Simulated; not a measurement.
```
CELL_PARAMETERS angstrom
3.85756 0.00000 0.00000
0.00000 3.85756 0.00000
0.00000 0.00000 3.85756
ATOMIC_POSITIONS crystal
Y 0.50000 0.50000 0.50000
Tl 0.00000 0.00000 0.00000
```

Space group Pm-3m; changed on purpose from its base cell (equal strain along all axes, cell held, atoms relaxed: +2.0 %); computed pressure about −3 GPa in this cell.

All numbers below come from DFT r2SCAN, scalar-relativistic, plane waves, PAW.

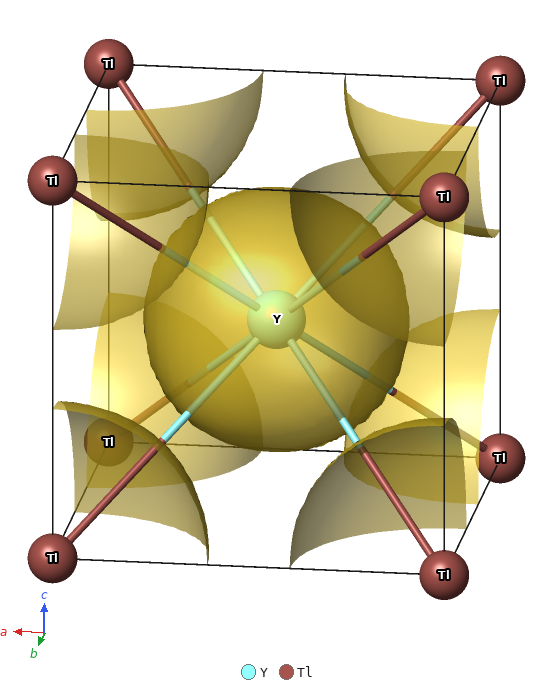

YTl. Isosurface of the valence pseudo-density at 0.15 e/Å³ (yellow), seen at an oblique angle. Sticks mark near contacts.

**What does this surface tell about the bonding?**

At this value the density breaks into separate islands; it holds about 85 % of the electrons treated as valence (semicore included). It bridges none of the near contacts. It is pinched off along the sampled Y–Tl (3.34 Å) contacts. On the grid the lowest density along these lines, outside the cores, is 0.12 e/Å³ (Y–Tl, 3.34 Å).

Cost: the r2SCAN single point behind this (2 atoms in its input) took 19 s of wall time on one thread of Arm Neoverse V1, with a peak memory of 0.5 GiB. The host was shared with other jobs. The program was a development build.
